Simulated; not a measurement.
TiN: geometry relaxation (part 1 of 2)

TiN (slab, 6 atoms in the cell), computed with DFT PBE, scalar-relativistic, plane waves, PAW, PAW set soft_1, no spin polarisation.

The structure derives from an entry of the Crystallography Open Database. The input holds or restrains some coordinates.

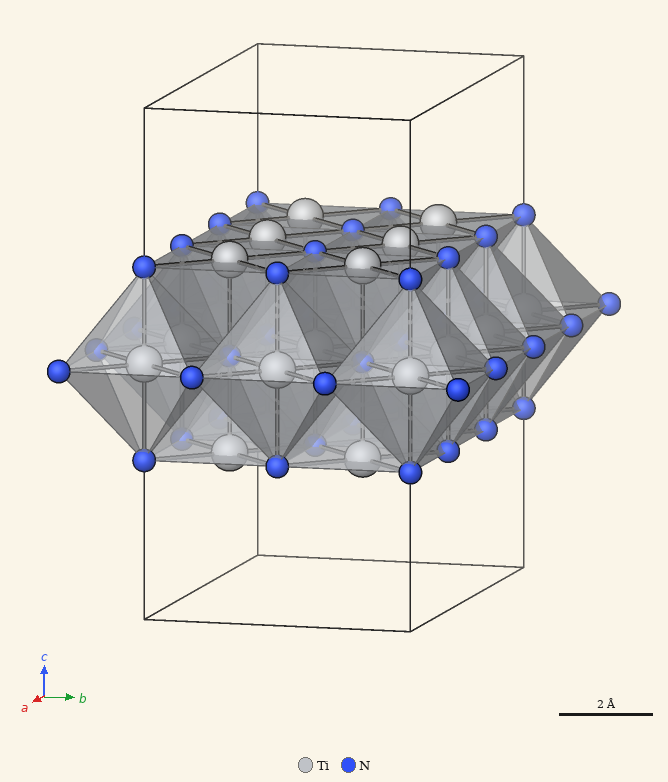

*The input geometry (polyhedral view of the 3 × 2 repeat of the cell, with the vacuum cut short, seen slightly off an axis; polyhedra are completed across the faces of the cell). An atom can appear more than once, as a periodic image.*

**Results in brief**

```tsv
quantity	value
outcome	converged under the restraints of the input
electrons treated	51
free energy	−8659.7524 eV
work function, top face	3.00 eV
work function, bottom face	2.48 eV
Fermi energy	4.183 eV
gap on the k-point mesh	none (metallic)
final volume	164.53 Å³
work function (upper face)	3.00 eV
largest force (length of the vector) at the end, held atoms and coordinates included	1.760 eV/Å
hardware	2 threads of Arm Neoverse N1, 98 GiB of memory available, shared host
wall time	62 s (CPU time 2.1 min)
peak memory	0.44 GiB
```

**Notes**

Notes on the run: the density in the vacuum is higher than it should be, so vacuum levels may be off; the exchange-correlation potential is rough where the density is thin. The cell holds an odd number of electrons but the run has no spin polarisation.

**Input file**
```yaml
crystal:
  lattice:
    - [3.0028555065, 0.0, 0.0]
    - [0.0, 3.0028555065, 0.0]
    - [0.0, 0.0, 18.2466789832]
  atoms:
    - { symbol: Ti, position: [0.5, 0.5, 0.3836314546] }
    - { symbol: "N", position: [0.0, 0.0, 0.3836314546] }
    - { symbol: Ti, position: [0.0, 0.0, 0.5] }
    - { symbol: "N", position: [0.5, 0.5, 0.5] }
    - { symbol: Ti, position: [0.5, 0.5, 0.6163685454] }
    - { symbol: "N", position: [0.0, 0.0, 0.6163685454] }
basis:
  ecutwfc: 420
kpoints:
  mp_grid: { grid: [10, 10, 1] }
hamiltonian:
  xc: pbe
  pseudopotentials: { kind: paw, paw: { folder: soft_1 } }
scf:
  occupations: { method: gaussian, width: 0.1 }
output:
  forces: true
  eigenvalues: true
  write_density: true
  write_potential: true
  elf: true
  volumetric_format: npy
relax:
  adjacent_minimum: "off"
  f_tol: 0.03
  max_steps: 50
  constraints: [{ sites: [0, 1] }]
efield:
  axis: 3
  dipole_correction: true
  ramp_width: 0.04
```

Launch command:
```bash
dft run input.yaml --threads 2 --pin off --max-ram 6144MiB --backend cpu --events-out ev --progress --plain --runs-dir out
```

**The program's output**
```
Engine: dft, aarch64-unknown-linux-gnu
Pseudopotentials: kind: paw
Pseudopotential: Ti, paw, valence charge 12, recommended cutoff 420 eV (normal), [file]
Pseudopotential: N, paw, valence charge 5, recommended cutoff 420 eV (normal), [file]
Functional definition: PBE
  parameter kappa = 0.804
  parameter beta = 0.06672455060314922
  exchange = pbe_x(kappa = kappa, mu = beta*pi^2/3)
  correlation = pbe_c(beta = beta)
Crystal: 6 atoms, lattice volume = 164.533 Å³
Basis set: ecut = 420 eV, 3149 PW (Γ), exchange–correlation on 48×48×250 points (8 copies of the dense FFT grid, shifted against one another)
Bands: 32, of which v1, the nominal top of the filled ones, is band 26 counted from 1 (25 counted from 0)
Symmetry: 8 space group operations
k-points: 21 of 100
Non-local potential: Ti, projectors of the file, l = 0: 3, l = 1: 2, l = 2: 3, l = 3: 1
Non-local potential: N, projectors of the file, l = 0: 2, l = 1: 2, l = 2: 1
PAW form: soft (Blöchl's): semilocal exchange-correlation on the pseudo side does not see the compensation charge
PAW one-centre angular grid: Ti, 590 points (default); XC on 64 Gauss nodes
PAW one-centre angular grid: N, 110 points (default); XC on 64 Gauss nodes
Initial density: superposition of atomic densities (neutral atoms: chi_scale 0, normalization atom)
Initial wavefunctions: pseudopotential atomic-orbital guess
Functional: x = pbe(κ = 0.804, μ = 0.2195149727645171), c = pbe(β = 0.06672455060314922)
SCF iter   1: F=—  HF=-8669.132572 eV  |F-HF|=—  |Δ(HF+E_count)|=         —  Δρ=1.28e-1  dr2=4.33e1  ethr=3.10e-3  p=0.000 e·Å  D=6.25e-15 V/Å  ΔV_dip=-0.00 eV  dr2_dipole=1.01e-6  V_vac-E_F(+/−)=7.55/7.55 eV  ⟨swp⟩=7.5  Hψ=3470  notcnv=0
efield: sawtooth ramp at fractional position 0.9800 (placed from the atoms, in the widest stretch of the axis that holds none; the zero of the levels goes with the place), width 0.0400; the density the first Hamiltonian is built on has a dipole p = 0.000 e·Å; the dipole correction subtracts the counter field D = 6.25e-15 V/Å, which shifts the + side's vacuum level by -0.00 eV against the − side's; the planar-averaged density in the ramp window peaks in size at 3.2e-7 e/Å³
preconditioner: auto → LDOS  [metal: Δε(μ)=0.068 eV  Ē_g=10.346 eV  σ=0.100 eV  W_gap=0.37  n_scr=32 (ndim 8)  ℏωp=15.0 eV  f_vac=0.535  D(μ)=2.45/eV (n_scr^D=8)  β→1.0]
SCF iter   2: F=—  HF=-8676.147156 eV  |F-HF|=—  |Δ(HF+E_count)|=    7.01e0  Δρ=2.00e-1  dr2=1.50e2  ethr=3.10e-3  p=0.000 e·Å  D=1.57e-4 V/Å  ΔV_dip=-0.00 eV  dr2_dipole=1.46e-4  V_vac-E_F(+/−)=-0.74/-0.74 eV  ⟨swp⟩=10.8  Hψ=3973  notcnv=0  defer=29  recentre
SCF iter   3: F=—  HF=-8660.477320 eV  |F-HF|=—  |Δ(HF+E_count)|=    1.57e1  Δρ=3.69e-2  dr2=5.89e0  ethr=3.10e-3  p=0.000 e·Å  D=5.89e-5 V/Å  ΔV_dip=-0.00 eV  dr2_dipole=5.80e-7  V_vac-E_F(+/−)=5.19/5.19 eV  ⟨swp⟩=7.1  Hψ=2603  notcnv=1  defer=31
SCF iter   4: F=—  HF=-8659.781011 eV  |F-HF|=—  |Δ(HF+E_count)|=   6.96e-1  Δρ=9.04e-3  dr2=9.58e-1  ethr=3.10e-3  p=-0.000 e·Å  D=-3.99e-4 V/Å  ΔV_dip=0.01 eV  dr2_dipole=2.01e-6  V_vac-E_F(+/−)=6.60/6.62 eV  ⟨swp⟩=4.4  Hψ=1266  notcnv=0  defer=22
SCF iter   5: F=—  HF=-8659.631705 eV  |F-HF|=—  |Δ(HF+E_count)|=   1.49e-1  Δρ=3.89e-3  dr2=2.88e-1  ethr=1.88e-3  p=-0.000 e·Å  D=-2.53e-4 V/Å  ΔV_dip=0.00 eV  dr2_dipole=1.18e-6  V_vac-E_F(+/−)=5.42/5.44 eV  ⟨swp⟩=3.2  Hψ=1008  notcnv=0  defer=19
SCF iter   6: F=—  HF=-8659.552167 eV  |F-HF|=—  |Δ(HF+E_count)|=   7.95e-2  Δρ=1.79e-3  dr2=5.53e-3  ethr=5.65e-4  p=0.000 e·Å  D=1.57e-4 V/Å  ΔV_dip=-0.00 eV  dr2_dipole=8.03e-7  V_vac-E_F(+/−)=2.89/2.90 eV  ⟨swp⟩=3.8  Hψ=1049  notcnv=0  defer=19
SCF iter   7: F=—  HF=-8659.553053 eV  |F-HF|=—  |Δ(HF+E_count)|=   8.86e-4  Δρ=8.93e-4  dr2=9.16e-3  ethr=1.08e-5  p=0.000 e·Å  D=1.23e-4 V/Å  ΔV_dip=-0.00 eV  dr2_dipole=7.11e-7  V_vac-E_F(+/−)=2.58/2.58 eV  ⟨swp⟩=3.7  Hψ=1457  notcnv=0  defer=18
SCF iter   8: F=—  HF=-8659.551895 eV  |F-HF|=—  |Δ(HF+E_count)|=   1.16e-3  Δρ=3.01e-4  dr2=2.02e-4  ethr=1.08e-5  p=0.000 e·Å  D=5.60e-5 V/Å  ΔV_dip=-0.00 eV  dr2_dipole=6.16e-8  V_vac-E_F(+/−)=2.80/2.80 eV  ⟨swp⟩=2.4  Hψ=965  notcnv=0  defer=17
SCF iter   9: F=—  HF=-8659.551919 eV  |F-HF|=—  |Δ(HF+E_count)|=   2.41e-5  Δρ=8.75e-5  dr2=8.62e-5  ethr=3.95e-7  p=0.000 e·Å  D=3.88e-5 V/Å  ΔV_dip=-0.00 eV  dr2_dipole=2.75e-8  V_vac-E_F(+/−)=2.79/2.79 eV  ⟨swp⟩=2.8  Hψ=1050  notcnv=0  defer=18
SCF iter  10: F=-8659.552012 eV  HF=-8659.552014 eV  |F-HF|=2.28e-6  |Δ(HF+E_count)|=   9.53e-5  Δρ=2.20e-5  dr2=4.86e-6  ethr=4.41e-8  p=0.000 e·Å  D=1.46e-5 V/Å  ΔV_dip=-0.00 eV  dr2_dipole=4.89e-10  V_vac-E_F(+/−)=2.83/2.83 eV  ⟨swp⟩=23.7  Hψ=8007  notcnv=0
WARN: efield: at this solve's end the planar-averaged density reaches 1.30e-5 e/Å³ inside the ramp window [0.9252, 0.0748] (bound 1e-5 e/Å³); the window's nearer edge stands 5.64 Å from this solve's nearest atom along the axis. Its work functions, free energy, forces, stress, dipole, levels and responses can be off, and this figure does not tell by how much. A short vacuum, a low `basis.ecutwfc` or `basis.ecutrho_ratio` and negative occupations (`scf.occupations.method`) can put density there. See the manual's quickstart, § The vacuum guard
SCF 1 converged in 10 iterations: F = -8659.552012 eV  dr2 = 4.86e-6
  Residual-converged pass: ⟨swp⟩=1.0  Hψ=757  notcnv=0  max |occ|·‖R‖ = 7.0e-9 eV (tolerance 1.0e-8 eV)  dr2=4.86e-6  dr2_onsite=6.23e-8  max |Δocc| = 7.3e-11
  greatest PAW one-centre occupation: 0.999 electrons in one spin orbital (limit 2), on the Ti atom at site 2 (counted from 0), in its partial waves of l = 0
relax step   1: F+E_penalty+E_count = -8659.55201196 eV  Δ(F+E_penalty+E_count) = +0.000e0 eV  max|allowed force component| = 1.798e0 eV/Å  Δτ_max = 0.0000 Å  (10 SCF iters, dr2 threshold 2.25e-5 eV, accepted)
Initial density: handed on by an earlier stage of this run
Initial wavefunctions: those handed on with the density
iter 1 solved again at ethr=3.01e-4 eV; its pass at ethr=3.10e-3 eV (dr2=1.53e-1 eV) is discarded
SCF iter   1: F=—  HF=-8659.739008 eV  |F-HF|=—  |Δ(HF+E_count)|=         —  Δρ=6.97e-3  dr2=1.73e-1  ethr=3.01e-4  p=0.000 e·Å  D=1.45e-5 V/Å  ΔV_dip=-0.00 eV  dr2_dipole=2.71e-2  V_vac-E_F(+/−)=2.90/2.90 eV  ⟨swp⟩=1.7  Hψ=2514  notcnv=0  defer=18
efield: sawtooth ramp at fractional position 0.9800 (handed on by an earlier solve), width 0.0400; the density the first Hamiltonian is built on has a dipole p = 0.000 e·Å; the dipole correction subtracts the counter field D = 1.45e-5 V/Å, which shifts the + side's vacuum level by -0.00 eV against the − side's; the planar-averaged density in the ramp window peaks in size at 1.2e-5 e/Å³
eigensolver tolerance schedule calibrated: the retry pair's looser diagonalisation under-reported the residual by θ = 0.12 (0.11/decade); ethr = c·dr2/N_el runs at the constant in force after the calibration composes with the one it found (an armed cap, an earlier calibration), c = 7.7e-2
preconditioner: auto → LDOS  [metal: Δε(μ)=0.008 eV  Ē_g=7.924 eV  σ=0.100 eV  W_gap=0.04  n_scr=32 (ndim 8)  ℏωp=15.0 eV  f_vac=0.579  D(μ)=3.85/eV (n_scr^D=10)  β→1.0]
SCF iter   2: F=—  HF=-8659.729986 eV  |F-HF|=—  |Δ(HF+E_count)|=   9.02e-3  Δρ=3.99e-3  dr2=2.74e-2  ethr=2.62e-4  p=-0.002 e·Å  D=-2.01e-3 V/Å  ΔV_dip=0.04 eV  dr2_dipole=6.24e-4  V_vac-E_F(+/−)=2.84/2.80 eV  ⟨swp⟩=2.4  Hψ=1061  notcnv=0  defer=18
SCF iter   3: F=—  HF=-8659.729975 eV  |F-HF|=—  |Δ(HF+E_count)|=   1.11e-5  Δρ=3.55e-3  dr2=3.22e-2  ethr=4.14e-5  p=-0.003 e·Å  D=-3.30e-3 V/Å  ΔV_dip=0.06 eV  dr2_dipole=1.75e-3  V_vac-E_F(+/−)=2.83/2.77 eV  ⟨swp⟩=2.5  Hψ=1130  notcnv=0  defer=21
SCF iter   4: F=—  HF=-8659.724988 eV  |F-HF|=—  |Δ(HF+E_count)|=   4.99e-3  Δρ=6.23e-4  dr2=1.25e-3  ethr=4.14e-5  p=-0.004 e·Å  D=-4.89e-3 V/Å  ΔV_dip=0.09 eV  dr2_dipole=4.76e-4  V_vac-E_F(+/−)=2.82/2.73 eV  ⟨swp⟩=2.0  Hψ=1064  notcnv=0  defer=18
SCF iter   5: F=—  HF=-8659.724784 eV  |F-HF|=—  |Δ(HF+E_count)|=   2.04e-4  Δρ=1.91e-4  dr2=1.27e-4  ethr=1.89e-6  p=-0.006 e·Å  D=-6.52e-3 V/Å  ΔV_dip=0.12 eV  dr2_dipole=4.18e-5  V_vac-E_F(+/−)=2.82/2.70 eV  ⟨swp⟩=3.1  Hψ=1279  notcnv=0  defer=18
SCF iter   6: F=-8659.724743 eV  HF=-8659.724764 eV  |F-HF|=2.09e-5  |Δ(HF+E_count)|=   1.95e-5  Δρ=7.41e-5  dr2=2.39e-5  ethr=1.51e-7  p=-0.007 e·Å  D=-7.84e-3 V/Å  ΔV_dip=0.14 eV  dr2_dipole=7.59e-6  V_vac-E_F(+/−)=2.82/2.68 eV  ⟨swp⟩=18.6  Hψ=7273  notcnv=0
WARN: efield: at this solve's end the planar-averaged density reaches 1.48e-5 e/Å³ inside the ramp window [0.9252, 0.0748] (bound 1e-5 e/Å³); the window's nearer edge stands 5.62 Å from this solve's nearest atom along the axis. Its work functions, free energy, forces, stress, dipole, levels and responses can be off, and this figure does not tell by how much. A short vacuum, a low `basis.ecutwfc` or `basis.ecutrho_ratio` and negative occupations (`scf.occupations.method`) can put density there. See the manual's quickstart, § The vacuum guard
SCF 2 converged in 6 iterations: F = -8659.724743 eV  dr2 = 2.39e-5
  greatest PAW one-centre occupation: 0.999 electrons in one spin orbital (limit 2), on the Ti atom at site 0 (counted from 0), in its partial waves of l = 0
relax step   2: F+E_penalty+E_count = -8659.72474335 eV  Δ(F+E_penalty+E_count) = -1.727e-1 eV  max|allowed force component| = 5.971e-1 eV/Å  Δτ_max = 0.1261 Å  (6 SCF iters, dr2 threshold 1.00e-4 eV, accepted)
SCF iter   1: F=—  HF=-8659.770544 eV  |F-HF|=—  |Δ(HF+E_count)|=         —  Δρ=6.65e-3  dr2=2.03e-1  ethr=2.49e-3  p=-0.007 e·Å  D=-7.84e-3 V/Å  ΔV_dip=0.14 eV  dr2_dipole=1.68e-2  V_vac-E_F(+/−)=2.88/2.74 eV  ⟨swp⟩=3.6  Hψ=1562  notcnv=0  defer=21
efield: sawtooth ramp at fractional position 0.9800 (handed on by an earlier solve), width 0.0400; the density the first Hamiltonian is built on has a dipole p = -0.007 e·Å; the dipole correction subtracts the counter field D = -7.84e-3 V/Å, which shifts the + side's vacuum level by +0.14 eV against the − side's; the planar-averaged density in the ramp window peaks in size at 1.7e-5 e/Å³
preconditioner: auto → LDOS  [metal: Δε(μ)=0.043 eV  Ē_g=7.977 eV  σ=0.100 eV  W_gap=0.24  n_scr=32 (ndim 8)  ℏωp=15.0 eV  f_vac=0.585  D(μ)=3.58/eV (n_scr^D=10)  β→1.0]
SCF iter   2: F=—  HF=-8659.756700 eV  |F-HF|=—  |Δ(HF+E_count)|=   1.38e-2  Δρ=4.37e-3  dr2=3.17e-2  ethr=3.99e-4  p=-0.018 e·Å  D=-1.98e-2 V/Å  ΔV_dip=0.36 eV  dr2_dipole=2.66e-6  V_vac-E_F(+/−)=2.96/2.60 eV  ⟨swp⟩=2.1  Hψ=1206  notcnv=0  defer=24
SCF iter   3: F=—  HF=-8659.752963 eV  |F-HF|=—  |Δ(HF+E_count)|=   3.74e-3  Δρ=2.80e-3  dr2=1.96e-2  ethr=6.21e-5  p=-0.020 e·Å  D=-2.25e-2 V/Å  ΔV_dip=0.41 eV  dr2_dipole=8.69e-4  V_vac-E_F(+/−)=2.98/2.57 eV  ⟨swp⟩=2.7  Hψ=1303  notcnv=0  defer=24
SCF iter   4: F=—  HF=-8659.749891 eV  |F-HF|=—  |Δ(HF+E_count)|=   3.07e-3  Δρ=7.68e-4  dr2=2.21e-3  ethr=3.84e-5  p=-0.023 e·Å  D=-2.57e-2 V/Å  ΔV_dip=0.47 eV  dr2_dipole=5.79e-4  V_vac-E_F(+/−)=3.00/2.53 eV  ⟨swp⟩=2.0  Hψ=903  notcnv=0  defer=23
SCF iter   5: F=—  HF=-8659.749532 eV  |F-HF|=—  |Δ(HF+E_count)|=   3.59e-4  Δρ=3.31e-4  dr2=5.60e-4  ethr=4.34e-6  p=-0.026 e·Å  D=-2.87e-2 V/Å  ΔV_dip=0.52 eV  dr2_dipole=2.15e-4  V_vac-E_F(+/−)=3.02/2.50 eV  ⟨swp⟩=2.4  Hψ=994  notcnv=0  defer=22
SCF iter   6: F=—  HF=-8659.749459 eV  |F-HF|=—  |Δ(HF+E_count)|=   7.34e-5  Δρ=9.01e-5  dr2=3.34e-5  ethr=1.10e-6  p=-0.030 e·Å  D=-3.27e-2 V/Å  ΔV_dip=0.60 eV  dr2_dipole=1.80e-5  V_vac-E_F(+/−)=3.05/2.45 eV  ⟨swp⟩=2.1  Hψ=934  notcnv=0  defer=22
SCF iter   7: F=-8659.749450 eV  HF=-8659.749452 eV  |F-HF|=1.58e-6  |Δ(HF+E_count)|=   7.04e-6  Δρ=3.59e-5  dr2=5.26e-6  ethr=4.37e-8  p=-0.031 e·Å  D=-3.41e-2 V/Å  ΔV_dip=0.62 eV  dr2_dipole=1.11e-6  V_vac-E_F(+/−)=3.05/2.43 eV  ⟨swp⟩=20.4  Hψ=7652  notcnv=0
WARN: efield: at this solve's end the planar-averaged density reaches 1.36e-5 e/Å³ inside the ramp window [0.9252, 0.0748] (bound 1e-5 e/Å³); the window's nearer edge stands 5.63 Å from this solve's nearest atom along the axis. Its work functions, free energy, forces, stress, dipole, levels and responses can be off, and this figure does not tell by how much. A short vacuum, a low `basis.ecutwfc` or `basis.ecutrho_ratio` and negative occupations (`scf.occupations.method`) can put density there. See the manual's quickstart, § The vacuum guard
SCF 3 converged in 7 iterations: F = -8659.749450 eV  dr2 = 5.26e-6
  greatest PAW one-centre occupation: 0.999 electrons in one spin orbital (limit 2), on the Ti atom at site 4 (counted from 0), in its partial waves of l = 0
relax step   3: F+E_penalty+E_count = -8659.74945011 eV  Δ(F+E_penalty+E_count) = -2.471e-2 eV  max|allowed force component| = 2.753e-1 eV/Å  Δτ_max = 0.0909 Å  (7 SCF iters, dr2 threshold 2.23e-5 eV, accepted)
SCF iter   1: F=—  HF=-8659.753576 eV  |F-HF|=—  |Δ(HF+E_count)|=         —  Δρ=1.59e-3  dr2=8.06e-3  ethr=2.63e-4  p=-0.031 e·Å  D=-3.41e-2 V/Å  ΔV_dip=0.62 eV  dr2_dipole=4.93e-5  V_vac-E_F(+/−)=3.03/2.41 eV  ⟨swp⟩=2.5  Hψ=1374  notcnv=0  defer=21
efield: sawtooth ramp at fractional position 0.9800 (handed on by an earlier solve), width 0.0400; the density the first Hamiltonian is built on has a dipole p = -0.031 e·Å; the dipole correction subtracts the counter field D = -3.41e-2 V/Å, which shifts the + side's vacuum level by +0.62 eV against the − side's; the planar-averaged density in the ramp window peaks in size at 1.5e-5 e/Å³
preconditioner: auto → LDOS  [metal: Δε(μ)=0.032 eV  Ē_g=7.967 eV  σ=0.100 eV  W_gap=0.17  n_scr=32 (ndim 8)  ℏωp=15.0 eV  f_vac=0.583  D(μ)=3.80/eV (n_scr^D=10)  β→1.0]
SCF iter   2: F=—  HF=-8659.752935 eV  |F-HF|=—  |Δ(HF+E_count)|=   6.41e-4  Δρ=1.25e-3  dr2=2.62e-3  ethr=1.58e-5  p=-0.029 e·Å  D=-3.19e-2 V/Å  ΔV_dip=0.58 eV  dr2_dipole=4.16e-5  V_vac-E_F(+/−)=3.02/2.44 eV  ⟨swp⟩=2.0  Hψ=1138  notcnv=0  defer=19
SCF iter   3: F=—  HF=-8659.752584 eV  |F-HF|=—  |Δ(HF+E_count)|=   3.51e-4  Δρ=6.75e-4  dr2=1.27e-3  ethr=5.13e-6  p=-0.028 e·Å  D=-3.10e-2 V/Å  ΔV_dip=0.57 eV  dr2_dipole=9.68e-5  V_vac-E_F(+/−)=3.01/2.44 eV  ⟨swp⟩=2.1  Hψ=989  notcnv=0  defer=19
SCF iter   4: F=—  HF=-8659.752424 eV  |F-HF|=—  |Δ(HF+E_count)|=   1.59e-4  Δρ=2.18e-4  dr2=2.05e-4  ethr=2.50e-6  p=-0.027 e·Å  D=-3.01e-2 V/Å  ΔV_dip=0.55 eV  dr2_dipole=6.59e-5  V_vac-E_F(+/−)=3.00/2.45 eV  ⟨swp⟩=2.0  Hψ=860  notcnv=0  defer=19
SCF iter   5: F=—  HF=-8659.752398 eV  |F-HF|=—  |Δ(HF+E_count)|=   2.64e-5  Δρ=7.96e-5  dr2=3.95e-5  ethr=4.02e-7  p=-0.027 e·Å  D=-2.93e-2 V/Å  ΔV_dip=0.53 eV  dr2_dipole=2.29e-5  V_vac-E_F(+/−)=3.00/2.46 eV  ⟨swp⟩=2.0  Hψ=866  notcnv=0  defer=19
SCF iter   6: F=-8659.752390 eV  HF=-8659.752393 eV  |F-HF|=3.48e-6  |Δ(HF+E_count)|=   4.43e-6  Δρ=3.07e-5  dr2=3.18e-6  ethr=1.64e-8  p=-0.026 e·Å  D=-2.83e-2 V/Å  ΔV_dip=0.52 eV  dr2_dipole=1.50e-6  V_vac-E_F(+/−)=2.99/2.47 eV  ⟨swp⟩=16.1  Hψ=6686  notcnv=0
WARN: efield: at this solve's end the planar-averaged density reaches 1.46e-5 e/Å³ inside the ramp window [0.9252, 0.0748] (bound 1e-5 e/Å³); the window's nearer edge stands 5.62 Å from this solve's nearest atom along the axis. Its work functions, free energy, forces, stress, dipole, levels and responses can be off, and this figure does not tell by how much. A short vacuum, a low `basis.ecutwfc` or `basis.ecutrho_ratio` and negative occupations (`scf.occupations.method`) can put density there. See the manual's quickstart, § The vacuum guard
SCF 4 converged in 6 iterations: F = -8659.752390 eV  dr2 = 3.18e-6
relax step   4: F+E_penalty+E_count = -8659.75238989 eV  Δ(F+E_penalty+E_count) = -2.940e-3 eV  max|allowed force component| = 3.329e-2 eV/Å  Δτ_max = 0.0255 Å  (6 SCF iters, dr2 threshold 8.36e-6 eV, accepted)
```
